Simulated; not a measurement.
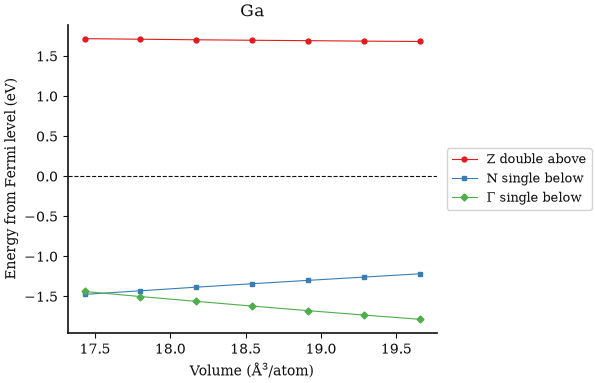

Levels at named k points against volume, from the Fermi level of each run. Each is named by its point, its degeneracy (spin aside) and its side of the Fermi level at the middle volume, where it is the nearest level on that side.

System: Ga, space group C2/c (No. 15), 2 atoms in the primitive cell. The cell is scaled at fixed shape and fractional positions; at the middle volume, a = 4.26 Å, b = 4.26 Å, c = 3.33 Å, α = 90.66°, β = 90.66°, γ = 142.09°. Computed with an electronic-structure code: PBE, built-in PAW, no spin polarisation, no spin-orbit coupling, 10×10×8 k mesh, 420 eV cutoff, Fermi-Dirac smearing of 0.05 eV.

### How does each level move against the Fermi level from 17.43 Å³/atom to 19.66 Å³/atom?

Z double above goes from +1.72 to +1.68 eV, N single below goes from −1.48 to −1.22 eV and Γ single below goes from −1.44 to −1.79 eV.

```
       volume  Z double above (eV)  N single below (eV)  Γ single below (eV)
17.43 Å³/atom                 1.72                −1.48                −1.44
17.80 Å³/atom                 1.71                −1.43                −1.50
18.17 Å³/atom                 1.70                −1.39                −1.56
18.54 Å³/atom                 1.70                −1.34                −1.62
18.91 Å³/atom                 1.69                −1.30                −1.68
19.28 Å³/atom                 1.69                −1.26                −1.73
19.66 Å³/atom                 1.68                −1.22                −1.79
```

This isn't the form of Ga at room conditions, which is orthorhombic. The Fermi level is that of this mesh and smearing.

Wall time of the runs: PBE single point (6 runs, 2 atoms), 3.4 to 3.8 s each on 2 threads of Arm Neoverse V2; PBE phonon run, 5.6 min on one thread of Intel Xeon at 2.3 GHz. Launch command of the longest: `dft run input.yaml --threads 1 --pin off --max-ram 3584MiB --backend cpu --events-out ev --progress --plain --runs-dir out`. Each time covers all that its run computed. The hosts were shared with other jobs. The program was a development build.
